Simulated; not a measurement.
# P2W: what the electrons do

Space group C2/m; the calculation finds a residual pressure of about 3 GPa at this fixed cell.

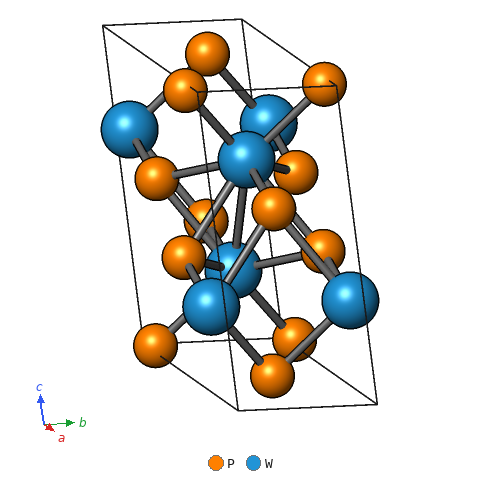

The conventional cell.

Input file:

```
crystal:
  lattice:
    - [0.0, -3.168, 0.0]
    - [-4.25, -1.584, 0.0]
    - [-0.5886594961, -1.584, -6.5065921737]
  atoms:
    - { symbol: P, position: [0.138, 0.7481, 0.9759] }
    - { symbol: P, position: [0.862, 0.2519, 0.0241] }
    - { symbol: P, position: [0.5988, 0.1992, 0.6032] }
    - { symbol: P, position: [0.4012, 0.8008, 0.3968] }
    - { symbol: W, position: [0.8418, 0.6099, 0.7065] }
    - { symbol: W, position: [0.1582, 0.3901, 0.2935] }
basis:
  ecutwfc: 420
  fft_grid_basis: typed
kpoints:
  mp_grid: { grid: [12, 12, 12] }
hamiltonian:
  xc: pbe
  pseudopotentials: { kind: paw }
scf:
  occupations: { method: gaussian, width: 0.05 }
output:
  forces: true
  stress: true
  eigenvalues: true
  bader: true
  write_density: true
  volumetric_format: npy
  elf: true
```

Command:

```sh
dft run input.yaml --threads 2 --pin off --max-ram 4096MiB --backend cpu --events-out ev --progress --plain --runs-dir out
```

The picture shows the conventional cell (a = 8.50 Å, b = 3.17 Å, c = 7.47 Å, α = 90.00°, β = 119.37°, γ = 90.00°).

The calculation used an electronic-structure code, DFT PBE, scalar-relativistic, plane waves, PAW.

Core electrons are frozen (PAW), so the maps are meaningful between the atoms, not at the nuclei.

Part 1: Bonding charge

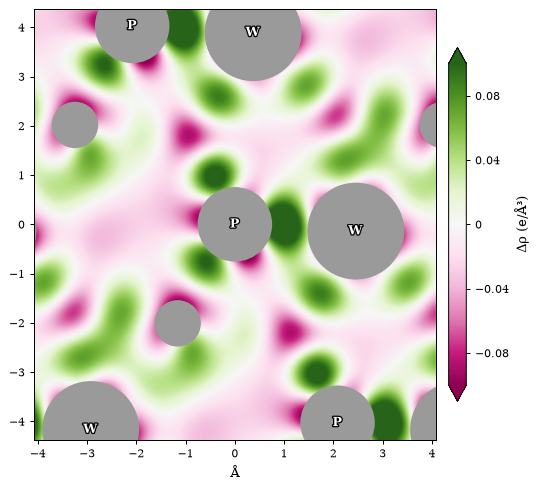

Bonding charge density, ρ(crystal) − Σ ρ(neutral atoms): a map on the (110) plane of the conventional cell, with grey discs over the atomic cores. Cores are masked to 0.8 Å (P) and 1.0 Å (W).

What does the deformation density say about the bonding?

P–P (2.19 Å): Δρ is +0.22 e/Å³ at the midpoint, where it peaks: a build-up of bond charge (this contact isn't in the plane drawn).
P–W (2.46 Å): Δρ is +0.13 e/Å³ at the midpoint.
W–W (2.93 Å): Δρ is +0.03 e/Å³ at the midpoint (this contact isn't in the plane drawn).
Over the whole cell, outside the masked cores, the largest gain, 0.22 e/Å³, lies 1.1 Å from a phosphorus nucleus, and the largest loss lies at the edge of the masked core of P.
In all about 0.23 e an atom is rearranged against the free atoms.
Bader charges: P −0.59 to −0.37 and W +0.96 e.

Part 2: States by energy

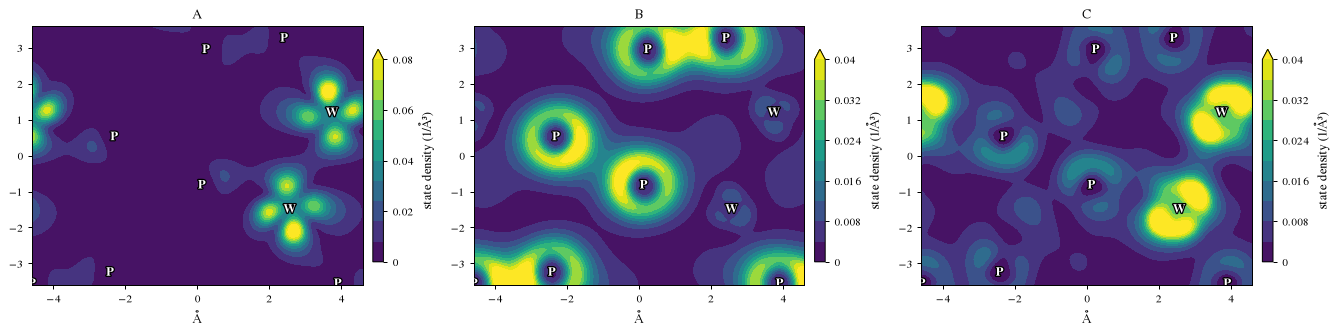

P2W: densities of the states in three energy windows, on the (010) plane of the conventional cell.

The windows, about the Fermi level, are −15.5 to −10.3 eV, −1.2 to 0.0 eV and 0.0 to +1.2 eV. Which panel shows which?

Panel A: −1.2 to 0.0 eV, the filled states just under the Fermi level, mainly W 5d (75 %) and P 3p (20 %).
Panel B: −15.5 to −10.3 eV, the lower third of the occupied valence band, mainly P 3s (60 %), P 3p (15 %) and W 5d (10 %).
Panel C: 0.0 to +1.2 eV, the empty states just over the Fermi level, mainly W 5d (50 %), P 3p (35 %) and P 3s (10 %).
The characters are Löwdin shares on a minimal set of atomic orbitals.

Part 3: Moving an atom

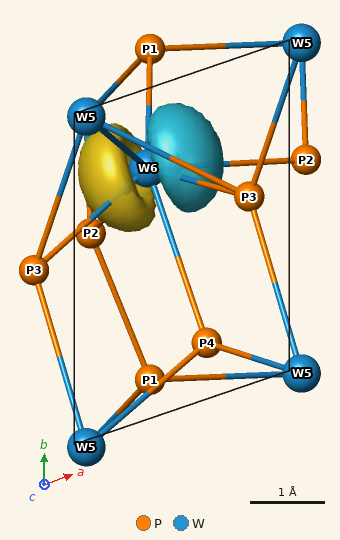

P2W: one atom of the 6-atom cell (and its periodic copies) was moved a little. Density after less density before, yellow at +0.3 and cyan at −0.3 e/Å³, seen along the c axis; cell a = 3.17 Å, b = 4.54 Å, c = 6.72 Å, α = 80.54°, β = 76.37°, γ = 69.56°. The lobes lie largely inside the PAW sphere, where the density is a smoothed one.

Which atom moved, and which way?

W6 moved towards the yellow lobe, to the left in the picture. In the run the shift was 0.10 Å along [−1 0 0] in the axes of the cell drawn.

What restoring force does the calculation give for this move?

The force on it changes by 1.55 eV/Å along the move, against it: a stiffness of about 15 eV/Å² for this sublattice shift.

Part 4: Change of volume

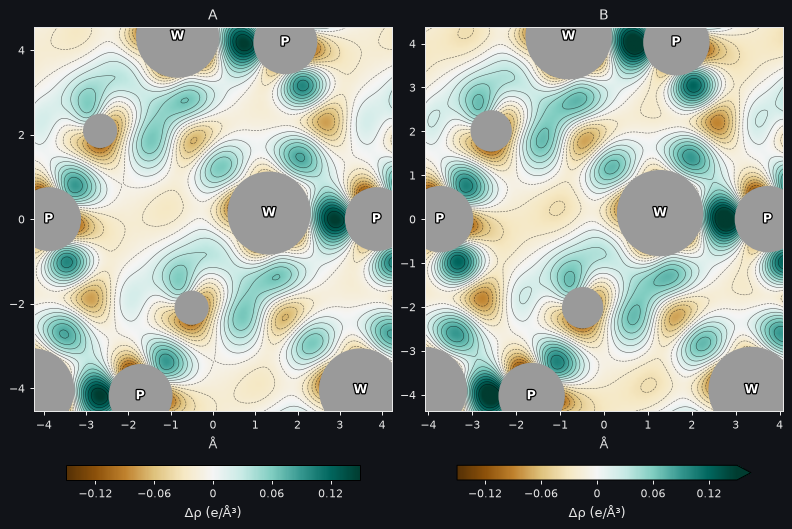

P2W: deformation density on the (110) plane of the conventional cell at two volumes, with the same fractional coordinates and one colour scale. Grey discs cover the cores.

Which panel is the larger cell, by how much, and what changes?

A is the larger cell: A has 112 % of the volume of B.
From B to A, P–W goes from 2.46 to 2.55 Å, and Δρ at its midpoint from +0.13 to +0.11 e/Å³.
The pressure is 3 GPa in B and −16 GPa in A.
Bader charges in B: P −0.59 to −0.37 and W +0.96 e; in A: P −0.60 to −0.39 and W +0.99 e.
The rearranged charge is 0.23 e an atom in B and 0.23 e in A.
The scaled cell isn't relaxed: forces reach 0.5 eV/Å.

Part 5: Putting it together

The two pressures give a mean stiffness −ΔP/Δln V of about 168 GPa over this range, with the atoms held at their fractional positions.

Time and hardware: 4 timed runs behind this (inputs of 6 atoms) took 29 s to 2.1 min of wall time each, on 2 threads of Intel Xeon at 2.7 GHz. The hosts were shared with other jobs. The program was a development build.
